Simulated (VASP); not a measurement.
System: zincblende AlAs, space group F-43m, 2 atoms in the primitive cell.

```xyz
2
Lattice="0.0000 2.8386 2.8386 2.8386 0.0000 2.8386 2.8386 2.8386 0.0000" Properties=species:S:1:pos:R:3 pbc="T T T"
Al    0.0000    0.0000    0.0000
As    1.4193    1.4193    1.4193
```

Method: PBE, VASP PAW PBE potentials, release 64 (Al, As), no spin polarisation, no spin-orbit coupling, 10×10×10 k mesh, 450 eV cutoff (VASP).

Predict the main features of the band structure. The path is Γ–X–W–K–Γ–L–U–W–L–K|U–X.

The material is gapped. The gap along this path is 1.45 eV and indirect, from the valence-band top at Γ to the conduction-band bottom at X; the smallest direct gap is 1.99 eV, at Γ. Three bands meet at the valence-band top at Γ: it is triply degenerate (spin aside). The direct gaps are 2.93 eV at L, 1.99 eV at Γ and 4.03 eV at K.

Spin-orbit coupling is left out, which matters for As. LDA, GGA and most meta-GGA functionals understate gaps. The cell was derived from a database entry in an earlier step, so it needn't be the measured one.

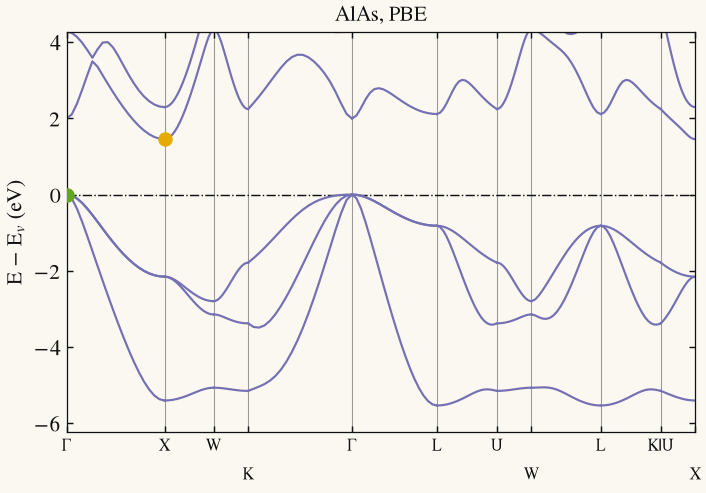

Band structure. Energies are counted from the top of the valence band.

Run time: the PBE band structure behind this (2 atoms in its input) needed 35 s of wall time on 2 MPI ranks of Intel Xeon Platinum 8175M (Skylake/Cascade Lake). Command: `mpirun -np 2 vasp_std > vasp.out`. The host was shared with other jobs, which can slow a run.
